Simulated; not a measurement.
Run report: AlNi3, band-structure calculation

The run: band-structure calculation of AlNi3 (P6₃/mmc, 8 atoms in the cell). Method and program: DFT PBE, scalar-relativistic, plane waves, PAW, no spin polarisation.

The structure comes from a database or a generator, so it may or may not be a known phase. Figures and captions count atoms from 1; the log counts them from 0 in places.

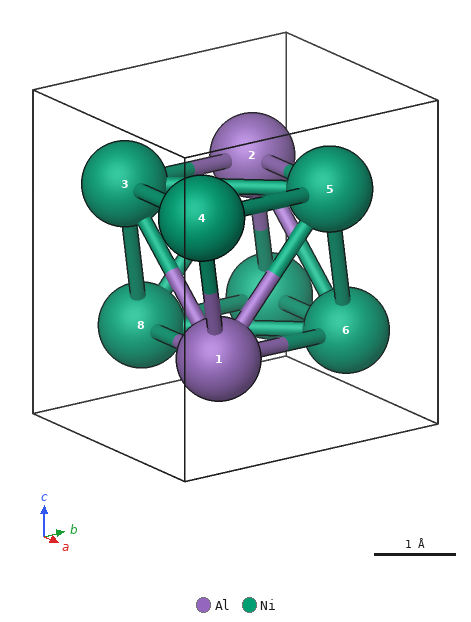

Fig. 1: The structure (ball-and-stick view of the cell of the calculation, seen slightly off an axis; atoms are numbered from 1 in the order of the input). An atom can appear more than once, as a periodic image. Near neighbours in the periodic cell (some may lie outside the picture): Al has 12 Ni at 2.52 to 2.54 Å; Ni has 4 Al at 2.52 to 2.54 Å and 8 Ni at 2.50 to 2.57 Å.

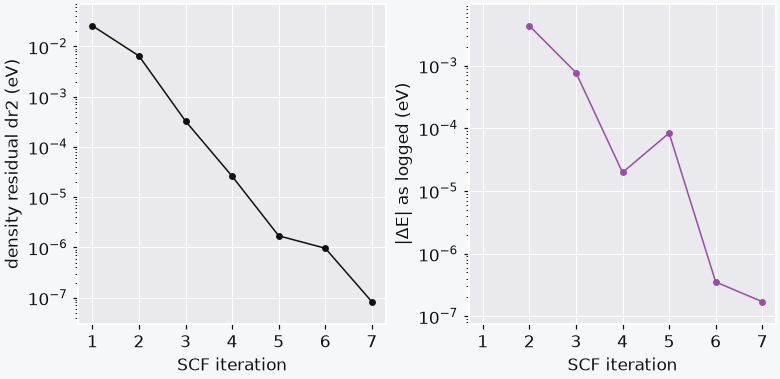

Fig. 2: Convergence of the self-consistent field: density residual dr2 and size of the energy change against the SCF iteration. The residual falls at every step.

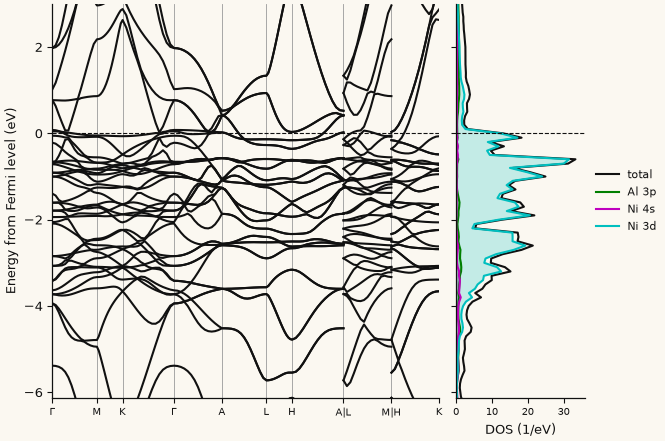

Fig. 3: Band structure along Γ–M–K–Γ–A–L–H–A|L–M|H–K and density of states (projected on Löwdin-orthogonalised atomic shells), with energies from the Fermi level. Bands cross the Fermi level: a metal at this level of theory.

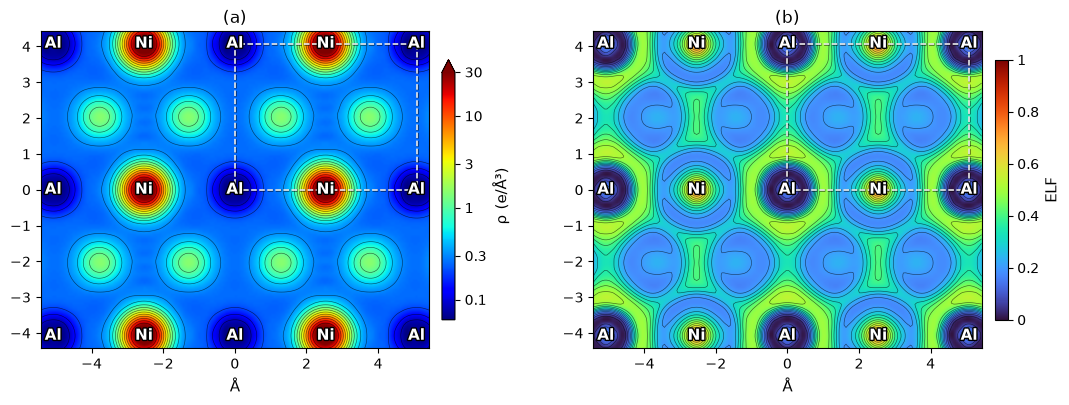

Fig. 4: (a) valence electron density; (b) electron localisation function on the (010) plane of the conventional cell. Atoms in the plane: Al and Ni. Al–Ni (2.54 Å): the density is about 0.29 e/Å³ at the midpoint; the ELF is about 0.40 at the midpoint (no localised pair between them). Away from the nuclei the density in this plane falls to 0.23 e/Å³ at its lowest. The strong features right at Ni lie inside the PAW spheres (semicore, d or f shells) and say nothing about bonding. The plotted fields are those of the smooth pseudo-waves, so they aren't physical inside the PAW spheres.

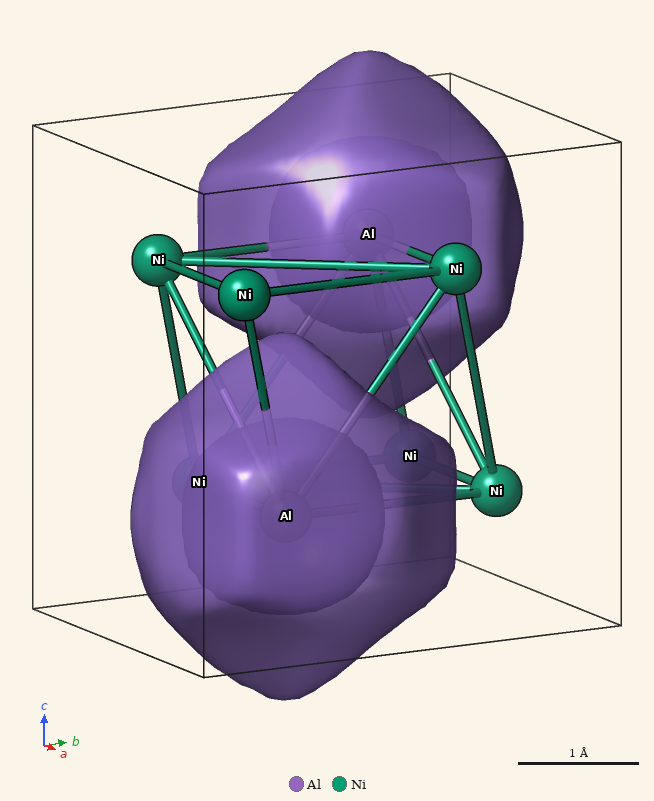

Fig. 5: Isosurface of the ELF at 0.4 (purple), seen slightly off an axis. Core shells and regions of very low density are left out. Sticks mark near contacts. The outline is the cell set on symmetry axes. Values along some short contacts: Ni–Ni (2.50 Å): the ELF is about 0.25 at the midpoint (no localised pair between them). Al–Ni (2.52 Å): the ELF is about 0.40 at the midpoint; no shared electron pair.

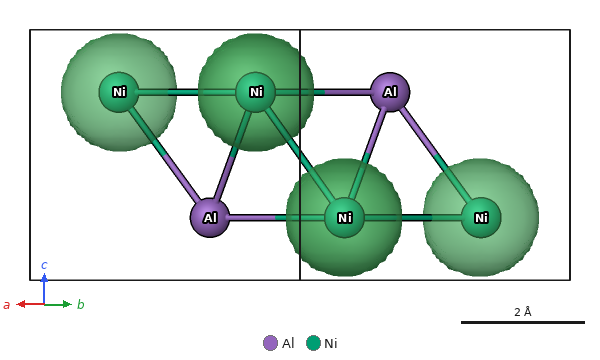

Fig. 6: Isosurface of the valence electron density at 0.5 e/Å³ (green), seen along [110]. Sticks mark near contacts. The outline is the cell set on symmetry axes. At this value the density breaks into separate islands; it holds about 85 % of the electrons treated as valence (semicore included). It is pinched off along the Ni–Ni (2.50 Å), Al–Ni (2.52 Å) and Ni–Ni (2.57 Å) contacts. On the grid the lowest density along these lines, outside the cores, is 0.32 e/Å³ (Ni–Ni, 2.50 Å), 0.25 e/Å³ (Al–Ni, 2.52 Å) and 0.31 e/Å³ (Ni–Ni, 2.57 Å).

The input and output of the run follow.

## Input file
```yaml
crystal:
  lattice:
    - [5.0720591958, 0.0, 0.0]
    - [-2.5360295979, 4.392532113, 0.0]
    - [0.0, 0.0, 4.0777133086]
  atoms:
    - { symbol: Al, position: [0.6666666667, 0.3333333333, 0.25] }
    - { symbol: Al, position: [0.3333333333, 0.6666666667, 0.75] }
    - { symbol: Ni, position: [0.3293773764, 0.1646886882, 0.75] }
    - { symbol: Ni, position: [0.8353113118, 0.1646886882, 0.75] }
    - { symbol: Ni, position: [0.8353113118, 0.6706226236, 0.75] }
    - { symbol: Ni, position: [0.6706226236, 0.8353113118, 0.25] }
    - { symbol: Ni, position: [0.1646886882, 0.8353113118, 0.25] }
    - { symbol: Ni, position: [0.1646886882, 0.3293773764, 0.25] }
basis:
  ecutwfc: 420
kpoints:
  mp_grid: { grid: [12, 12, 10] }
  band_path:
    path:
      - [[0.0, 0.0, 0.0], [0.5, 0.0, 0.0], [0.33333333, 0.33333333, 0.0], [0.0, 0.0, 0.0], [0.0, 0.0, 0.5], [0.5, 0.0, 0.5], [0.33333333, 0.33333333, 0.5], [0.0, 0.0, 0.5]]
      - [[0.5, 0.0, 0.5], [0.5, 0.0, 0.0]]
      - [[0.33333333, 0.33333333, 0.5], [0.33333333, 0.33333333, 0.0]]
    npoints: 14
hamiltonian:
  xc: pbe
scf:
  occupations: { method: gaussian, width: 0.1 }
  n_extra_bands: 20
output:
  forces: true
  stress: true
  eigenvalues: true
  populations: true
  dos: { projected: true, de: 0.02, nscf_kmesh: { grid: [15, 15, 12] } }
  bader: true
  write_density: true
  write_potential: true
  elf: true
  volumetric_format: npy
```

Launched with:
```bash
dft run input.yaml --threads 1 --pin off --max-ram 2560MiB --backend cpu --events-out ev --progress --plain --runs-dir out
```

## The program's output
```
scf.n_extra_bands = 20 over 57 filled bands (N_el = 114.0): the run solves 77 bands
Engine: dft, aarch64-unknown-linux-gnu
Pseudopotentials: kind: paw
Pseudopotential: Al, paw, valence charge 3, recommended cutoff 420 eV (normal), Al.paw
Pseudopotential: Ni, paw, valence charge 18, recommended cutoff 420 eV (normal), Ni.paw
Functional definition: PBE
  parameter kappa = 0.804
  parameter beta = 0.06672455060314922
  exchange = pbe_x(kappa = kappa, mu = beta*pi^2/3)
  correlation = pbe_c(beta = beta)
Crystal: 8 atoms, lattice volume = 90.848 Å³
Basis set: ecut = 420 eV, 1795 PW (Γ), exchange–correlation on 72×72×60 points (8 copies of the dense FFT grid, shifted against one another)
Bands: 77, of which v1, the nominal top of the filled ones, is band 57 counted from 1 (56 counted from 0)
Symmetry: 24 space group operations
Space group: P63/mmc (ITA 194), of the structure as read, at distance tolerance 4.5e-5 Å
k-points: 114 of 1440
Non-local potential: Al, projectors of the file, l = 0: 2, l = 1: 2, l = 2: 1
Non-local potential: Ni, projectors of the file, l = 0: 3, l = 1: 2, l = 2: 3, l = 3: 1
PAW form: soft (Blöchl's): semilocal exchange-correlation on the pseudo side does not see the compensation charge
PAW one-centre angular grid: Al, 110 points (default); XC on 64 Gauss nodes
PAW one-centre angular grid: Ni, 590 points (default); XC on 64 Gauss nodes
Initial density: superposition of atomic densities (neutral atoms: chi_scale 0, normalization atom), corrected by the library's trained network
Initial wavefunctions: pseudopotential atomic-orbital guess
Functional: x = pbe(κ = 0.804, μ = 0.2195149727645171), c = pbe(β = 0.06672455060314922)
SCF iter   1: F=—  HF=-36116.698463 eV  |F-HF|=—  |Δ(HF+E_count)|=         —  Δρ=7.14e-3  dr2=2.58e-2  ethr=1.77e-3  ⟨swp⟩=5.0  Hψ=32706  notcnv=0  defer=485
preconditioner: auto → Kerker (q_TF=auto, 2.833 Å⁻¹)  [metal: Δε(μ)=0.001 eV  Ē_g=9.874 eV  σ=0.100 eV  W_gap=0.01  n_scr=26 (ndim 8)  ℏωp=31.6 eV  f_vac=0.001  D(μ)=12.44/eV (n_scr^D=192)]
SCF iter   2: F=—  HF=-36116.694144 eV  |F-HF|=—  |Δ(HF+E_count)|=   4.32e-3  Δρ=3.18e-3  dr2=6.47e-3  ethr=2.27e-5  ⟨swp⟩=2.0  Hψ=10824  notcnv=0  defer=694
SCF iter   3: F=—  HF=-36116.693370 eV  |F-HF|=—  |Δ(HF+E_count)|=   7.74e-4  Δρ=5.96e-4  dr2=3.26e-4  ethr=5.67e-6  ⟨swp⟩=2.0  Hψ=8979  notcnv=0  defer=694
SCF iter   4: F=—  HF=-36116.693350 eV  |F-HF|=—  |Δ(HF+E_count)|=   1.97e-5  Δρ=1.81e-4  dr2=2.61e-5  ethr=2.86e-7  ⟨swp⟩=2.2  Hψ=10882  notcnv=0  defer=694
SCF iter   5: F=—  HF=-36116.693266 eV  |F-HF|=—  |Δ(HF+E_count)|=   8.38e-5  Δρ=5.98e-5  dr2=1.70e-6  ethr=2.29e-8  ⟨swp⟩=2.5  Hψ=12979  notcnv=0  defer=694
SCF iter   6: F=—  HF=-36116.693266 eV  |F-HF|=—  |Δ(HF+E_count)|=   3.53e-7  Δρ=4.09e-5  dr2=9.62e-7  ethr=1.50e-9  ⟨swp⟩=2.0  Hψ=12337  notcnv=0  defer=694
SCF iter   7: F=-36116.693265 eV  HF=-36116.693266 eV  |F-HF|=6.41e-8  |Δ(HF+E_count)|=   1.71e-7  Δρ=9.01e-6  dr2=8.30e-8  ethr=8.77e-11  ⟨swp⟩=13.0  Hψ=66357  notcnv=0
SCF 1 converged in 7 iterations: F = -36116.693265 eV  dr2 = 8.30e-8
  greatest PAW one-centre occupation: 1.001 electrons in one spin orbital (limit 2), on the Ni atom at site 7 (counted from 0), in its partial waves of l = 1
NSCF: frozen V_eff on 129 k-points
NSCF: frozen V_eff on 189 k-points
SCF converged after 7 iterations
Free energy (F): -36116.693265 eV
Harris-Foulkes:  -36116.693266 eV  (|F-HF|=6.41e-8)
Internal energy: -36116.631150 eV  (E = F + TS)
E sigma→0 (E₀):  -36116.662208 eV
Entropy (-TS):   -0.062116 eV (-7.764 meV/atom)
Fermi energy:    15.706383 eV
--- Per-component energies (eV) ---
  E_band       = -1874.916307
  E_kinetic    = 1753.477635
  E_local      = -24246.427525  (includes V_loc(G=0)·N_el)
  E_nonlocal   = 3838.755173
  E_hartree    = 10336.449236
  E_xc         = -592.329568
  E_vxc        = -719.394919  (∫ρ·V_xc dr)
  E_paw        = -10721.152237  (= ΣΔE_a)
  E_vpaw       = -3174.259064  (= ΣTr[D̂ρ^β])
  E_aug_tail   = 0.003177  (compensation charges beyond the density's cutoff)
  E_ewald      = -16485.407042
  E_smearing   = -0.062116  (= −TS)
  E_closure    = -0.000000  (closes the sum)
  Σ components = -36116.693265   (vs F -36116.693265, Δ=0.00e0)
--- Forces (eV/Å), atoms counted from 1 ---
  atom   1  Al     0.00000000     0.00000000    -0.00000000
  atom   2  Al     0.00000000    -0.00000000     0.00000000
  atom   3  Ni     0.00043744     0.00025256    -0.00000000
  atom   4  Ni    -0.00043744     0.00025256    -0.00000000
  atom   5  Ni    -0.00000000    -0.00050512     0.00000000
  atom   6  Ni    -0.00043744    -0.00025256     0.00000000
  atom   7  Ni     0.00043744    -0.00025256     0.00000000
  atom   8  Ni    -0.00000000     0.00050512     0.00000000
  max |Σ_I F_I| component: 2.78e-17 eV/Å
--- Stress (GPa, compression-positive) ---
       -0.000332       0.000000       0.000000
        0.000000      -0.000332       0.000000
        0.000000       0.000000       0.002259
  P = ⅓ Tr σ = 0.0005 GPa (0.005 kbar)
--- Band table (eV; the first three rows and the last of 114) ---
  k-point 0: bands = ["-87.1976", "-87.1790", "-87.1790", "-87.1763", "-87.1684", "-87.1684", "-47.6700", "-47.6532", "-47.6233", "-47.6233", "-47.6218", "-47.6207", "-47.6207", "-47.6114", "-47.6114", "-47.5826", "-47.5516", "-47.5516", "-47.5329", "-47.5287", "-47.5138", "-47.5138", "-47.5134", "-47.5134", "5.7506", "10.3233", "11.7652", "11.7652", "11.9761", "11.9819", "12.0698", "12.2900", "12.2900", "12.6366", "12.6366", "12.8621", "12.8621", "13.6188", "13.6504", "13.7672", "13.9163", "13.9163", "14.1006", "14.1006", "14.3083", "14.7056", "14.7056", "14.7949", "14.7949", "14.9928", "14.9928", "15.0450", "15.0450", "15.4892", "15.6518", "15.7538", "15.7858", "16.4761", "16.4761", "16.7311", "17.6837", "17.6837", "19.5654", "22.0720", "23.2003", "23.2003", "23.3183", "23.3183", "24.6203", "24.6402", "24.6402", "25.6861", "26.4719", "26.4719", "26.8947", "28.2027", "28.2027"]
  k-point 1: bands = ["-87.1971", "-87.1787", "-87.1787", "-87.1768", "-87.1687", "-87.1687", "-47.6683", "-47.6531", "-47.6350", "-47.6350", "-47.6208", "-47.6147", "-47.6147", "-47.6068", "-47.6068", "-47.5813", "-47.5503", "-47.5503", "-47.5341", "-47.5316", "-47.5139", "-47.5139", "-47.5134", "-47.5134", "5.8439", "10.2652", "11.7998", "11.7998", "11.8399", "12.0014", "12.0738", "12.2741", "12.2741", "12.6576", "12.6576", "12.8921", "12.8921", "13.3405", "13.8067", "14.0220", "14.0220", "14.0340", "14.0822", "14.0869", "14.0869", "14.6908", "14.6908", "14.7394", "14.7394", "15.0337", "15.0337", "15.0450", "15.0450", "15.4465", "15.6360", "15.7119", "15.7831", "16.4041", "16.4041", "16.7518", "17.6325", "17.6325", "20.0736", "21.7436", "22.5180", "22.5180", "22.8001", "22.8001", "23.9581", "25.4006", "25.4006", "26.2037", "27.1613", "27.1613", "27.7063", "28.4580", "28.4580"]
  k-point 2: bands = ["-87.1956", "-87.1783", "-87.1780", "-87.1780", "-87.1694", "-87.1694", "-47.6638", "-47.6528", "-47.6448", "-47.6448", "-47.6228", "-47.6228", "-47.6176", "-47.5910", "-47.5910", "-47.5778", "-47.5477", "-47.5477", "-47.5398", "-47.5376", "-47.5142", "-47.5142", "-47.5136", "-47.5136", "6.1213", "10.0443", "11.4931", "11.8187", "11.8858", "11.8858", "12.2324", "12.2324", "12.3178", "12.7309", "12.7309", "12.9855", "12.9855", "13.1829", "13.7256", "13.9230", "14.0569", "14.0569", "14.3064", "14.3064", "14.4300", "14.6436", "14.6436", "14.6471", "14.6471", "15.0517", "15.0517", "15.0908", "15.0908", "15.3642", "15.4976", "15.6880", "15.7750", "16.1909", "16.1909", "16.7437", "17.4632", "17.4632", "21.1263", "21.3071", "21.5887", "21.5887", "21.9068", "21.9068", "22.9415", "26.5362", "26.5362", "27.3847", "28.5409", "28.5409", "29.2110", "29.2582", "29.2582"]
  k-point 113: bands = ["-87.1813", "-87.1813", "-87.1793", "-87.1793", "-87.1737", "-87.1737", "-47.6434", "-47.6434", "-47.6362", "-47.6362", "-47.6226", "-47.6226", "-47.5817", "-47.5817", "-47.5676", "-47.5676", "-47.5565", "-47.5565", "-47.5560", "-47.5560", "-47.5418", "-47.5418", "-47.5238", "-47.5238", "9.5784", "9.5784", "10.1622", "10.1622", "10.9278", "10.9278", "12.5475", "12.5475", "13.0445", "13.0445", "13.0845", "13.0845", "13.2009", "13.2009", "13.3740", "13.3740", "13.7749", "13.7749", "14.0711", "14.0711", "14.1204", "14.1204", "14.5891", "14.5891", "14.6474", "14.6474", "15.0728", "15.0728", "15.0923", "15.0923", "15.3475", "15.3475", "15.5482", "15.5482", "15.7390", "15.7390", "19.2253", "19.2253", "20.6736", "20.6736", "22.1269", "22.1269", "25.9966", "25.9966", "26.4866", "26.4866", "27.2344", "27.2344", "27.5132", "27.5132", "28.5488", "28.5488", "29.2798"]
--- Löwdin populations: 8 sites ---
  site symbol       q [e]
     0     Al      3.6345
     1     Al      3.6345
     2     Ni     17.6140
     3     Ni     17.6140
     4     Ni     17.6140
     5     Ni     17.6140
     6     Ni     17.6140
     7     Ni     17.6140
  spilling = 0.009182 (of n_electrons = 114.000000)
--- Bader charges: 8 sites ---
  site symbol  charge [e]  shift [e]
     0     Al      1.8264     0.0016
     1     Al      1.8264     0.0016
     2     Ni     -0.6088     0.0005
     3     Ni     -0.6088     0.0005
     4     Ni     -0.6088     0.0005
     5     Ni     -0.6088     0.0005
     6     Ni     -0.6088     0.0005
     7     Ni     -0.6088     0.0005
  estimated error of the sums over rays = 4.0e-4 e
```

## File bader_charges.tsv
```
# site	symbol	x_ang	y_ang	z_ang	partial_charge_e	electrons	volume_ang3	relative_density_drop	shared_charge_e	partial_wave_shift_e
# quadrature_error_electrons = 4.0e-4
0	Al	2.5360	1.4642	1.0194	1.82638	11.17362	5.94	-	1.82638	0.00158
1	Al	0.0000	2.9284	3.0583	1.82638	11.17362	5.94	-	1.82638	0.00158
2	Ni	1.2530	0.7234	3.0583	-0.60879	28.60879	13.16	-	-0.60879	0.00053
3	Ni	3.8191	0.7234	3.0583	-0.60882	28.60882	13.16	-	-0.60882	0.00053
4	Ni	2.5360	2.9457	3.0583	-0.60878	28.60878	13.16	-	-0.60878	0.00053
5	Ni	1.2831	3.6691	1.0194	-0.60878	28.60878	13.16	-	-0.60878	0.00053
6	Ni	-1.2831	3.6691	1.0194	-0.60881	28.60881	13.16	-	-0.60881	0.00053
7	Ni	0.0000	1.4468	1.0194	-0.60878	28.60878	13.16	-	-0.60878	0.00053
```

## Summary

| quantity | value |
| --- | --- |
| outcome | converged |
| space group (tolerance 0.01 Å) | P6₃/mmc (194) |
| electrons treated | 114 |
| free energy | −36116.6933 eV |
| Fermi energy | 15.706 eV |
| gap on the k-point mesh | none (metallic) |
| pressure | 0.00 GPa |
| largest force (length of the vector) | 0.001 eV/Å |
| hardware | 1 thread of Arm Neoverse V1, 24 GiB of memory available, shared host |
| wall time | 3.4 min |
| peak memory | 1 GiB |

## Remarks

The run has no spin polarisation, so a magnetic state may lie lower.
